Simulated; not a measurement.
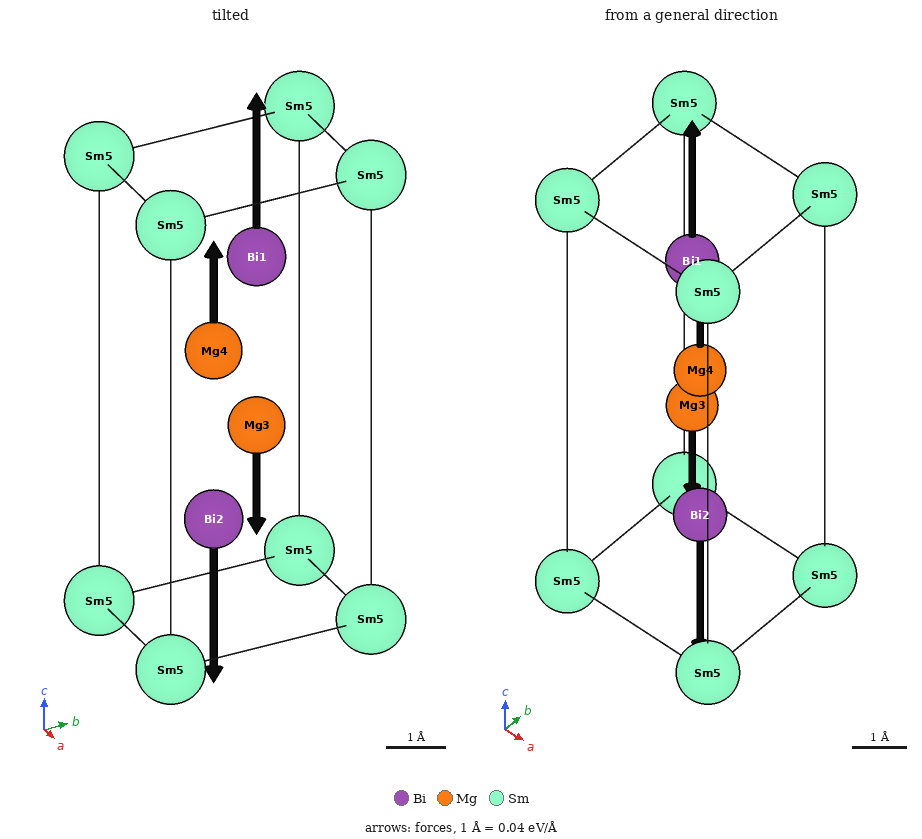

Crystal structure, spheres-only style, seen slightly off an axis and from a general direction. The lines enclose the simulation cell; boundary atoms appear with their images. The arrows are the computed forces on the atoms.

System: SmMg2Bi2. Run with DFT r2SCAN, scalar-relativistic, plane waves, PAW and these settings: plane-wave cutoff 500 eV, 8×8×4 k-points, Gaussian smearing of 0.05 eV, no spin polarisation (a spin-restricted run, not always the ground state).

### Has this structure been optimised to equilibrium?

No. The atoms still feel forces of up to about 0.097 eV/Å, above a usual threshold of 0.01 to 0.03 eV/Å.

### Which atom has the biggest force on it?

Bi1 and Bi2, about 0.097 eV/Å.

Starting structure: a structure listed in the Materials Project. Earlier steps of the study, as a rule a relaxation of our own, may have changed the cell and positions, so they can lie some per cent off the listed ones. It was run through an electronic-structure code as a DFT input.

The r2SCAN single point behind this (5 atoms in its input) took 19 s on 4 threads of Arm Neoverse V2, with a peak memory of 0.82 GiB. Launch command: `dft run input.yaml --threads 4 --pin off --max-ram 7168MiB --backend cpu --events-out ev --progress --plain --runs-dir out`. The host was shared with other jobs. The program was a development build.
